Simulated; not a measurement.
MoIr3. A set of calculations on one system.

Space group P6_3/mmc; the calculation finds a residual pressure of about 9 GPa at this fixed cell.

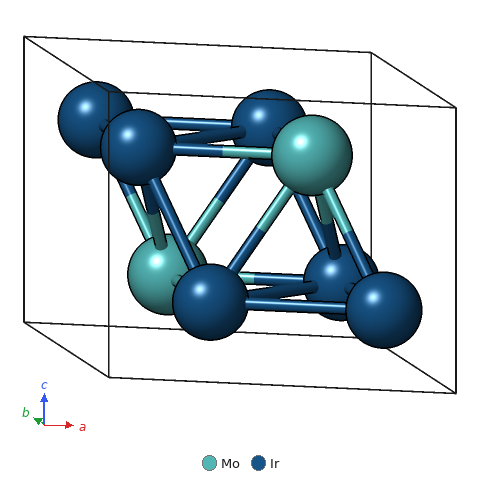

The conventional cell.

The calculation's input:

```
crystal:
  lattice:
    - [5.487, 0.0, 0.0]
    - [-2.7435, 4.7518813906, 0.0]
    - [0.0, 0.0, 4.385]
  atoms:
    - { symbol: Mo, position: [0.3333333333, 0.6666666667, 0.25] }
    - { symbol: Mo, position: [0.6666666667, 0.3333333333, 0.75] }
    - { symbol: Ir, position: [0.833, 0.666, 0.25] }
    - { symbol: Ir, position: [0.167, 0.833, 0.75] }
    - { symbol: Ir, position: [0.334, 0.167, 0.25] }
    - { symbol: Ir, position: [0.167, 0.334, 0.75] }
    - { symbol: Ir, position: [0.833, 0.167, 0.25] }
    - { symbol: Ir, position: [0.666, 0.833, 0.75] }
basis:
  ecutwfc: 500
  fft_grid_basis: typed
kpoints:
  mp_grid: { grid: [9, 9, 8] }
hamiltonian:
  xc: pbe
scf:
  occupations: { method: gaussian, width: 0.05 }
output:
  forces: true
  stress: true
  eigenvalues: true
  bader: true
  write_density: true
  volumetric_format: npy
  elf: true
```

Command:

```sh
dft run input.yaml --threads 2 --pin off --max-ram 4096MiB --backend cpu --events-out ev --progress --plain --runs-dir out
```

The picture shows the conventional cell (a = 5.49 Å, b = 5.49 Å, c = 4.38 Å, α = 90.00°, β = 90.00°, γ = 120.00°).

Level of theory: DFT PBE, scalar-relativistic, plane waves, PAW.

Core electrons are frozen (PAW), so the maps are meaningful between the atoms, not at the nuclei.

## 1. Bonding charge

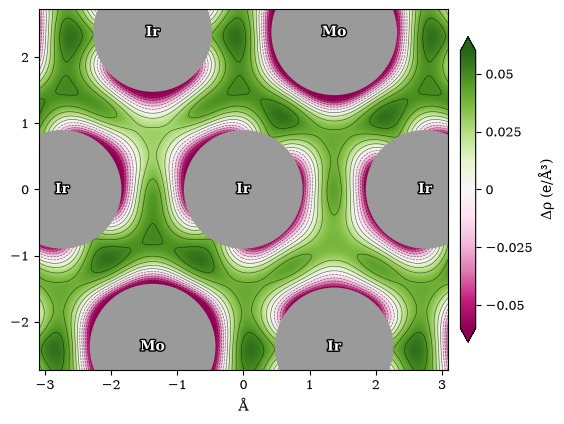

Deformation density (self-consistent density less superposed neutral spherical atoms): a map on the (001) plane of the conventional cell, with grey discs over the atomic cores. Cores are masked to 1.0 Å (Mo) and 0.9 Å (Ir).

Question: Where does charge go when the atoms form this crystal?

Answer: Ir–Mo (2.70 Å): Δρ is +0.08 e/Å³ at the midpoint, with a peak of 0.08 e/Å³ 1.2 Å from Ir: bond charge of a polar bond.
Ir–Ir (2.71 Å): Δρ is +0.05 e/Å³ at the midpoint.
Over the whole cell, outside the masked cores, the largest gain, 0.08 e/Å³, lies 1.1 Å from an iridium nucleus and 1.6 Å from a molybdenum one, and the largest loss lies at the edge of the masked core of Mo.
The rearranged charge, half the integral of |Δρ|, is about 0.27 e an atom.
Bader charges: Mo +1.12 and Ir −0.37 e. Among metals such charges hang on how the charge between the atoms is shared out.

## 2. One group of states

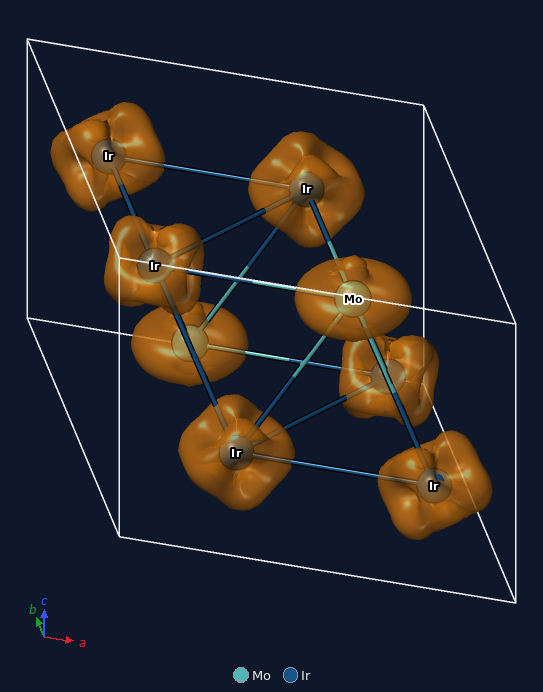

*Density of the Kohn–Sham states from −0.25 to +0.25 eV about the Fermi level (the states at the Fermi level), scaled to one electron a cell: orange surface at 0.03 1/Å³, in the conventional cell seen at an oblique angle.*

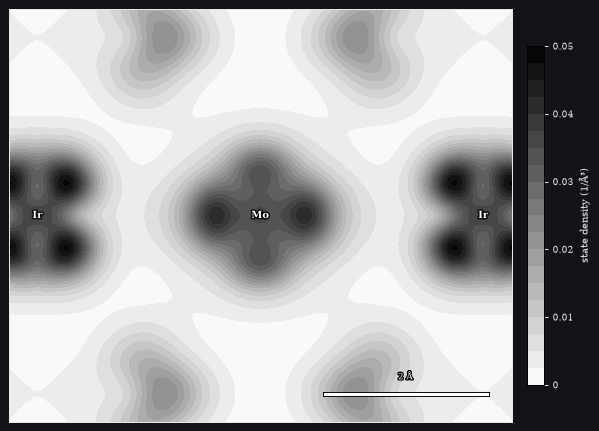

Second picture: a map on the (010) plane of the conventional cell.

Question: What is the character of these states?

Answer: Löwdin projections on the PAW files' atomic orbitals give Ir 5d (65 %) and Mo 4d (30 %). In space (atomic cells sized by Bader volumes) the density divides as Ir about 75 % and Mo about 25 %.

## 3. Moving an atom

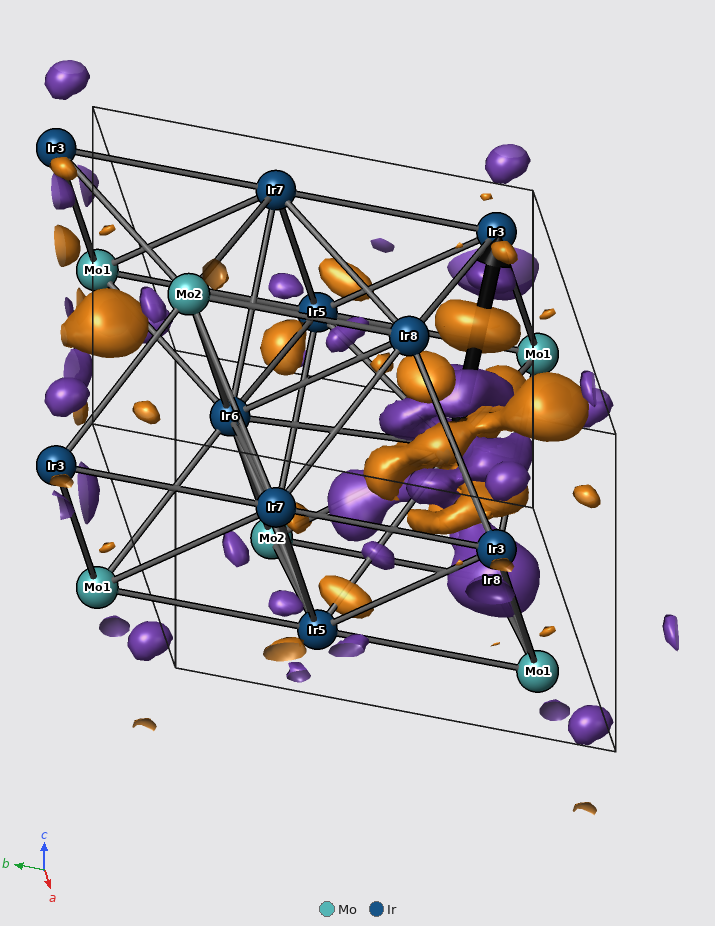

Ir4 was moved by 0.15 Å along [−2 −1 2] in the axes of the cell drawn (arrow, not to scale). Change of the density less the rigid motion of the neutral atom's own density: orange surfaces at +0.015 and purple ones at −0.015 e/Å³, in the cell of the calculation (origin moved) seen at an oblique angle.

Question: How do the electrons respond beyond following the atom?

Answer: About 0.20 e is rearranged in the cell. Outside the cores the largest gain lies at the edge of the masked core of Ir, and the largest loss lies there too, on other sides.

Question: How much does the computed force on the atom change?

Answer: The force on it changes by 2.70 eV/Å along the move, against it: a stiffness of about 18 eV/Å² for this sublattice shift.

Cost: 3 timed runs behind this (inputs of 8 atoms) took 22 s to 2.7 min of wall time each, on 2 threads of Arm Neoverse V2. The hosts were shared with other jobs. The program was a development build.
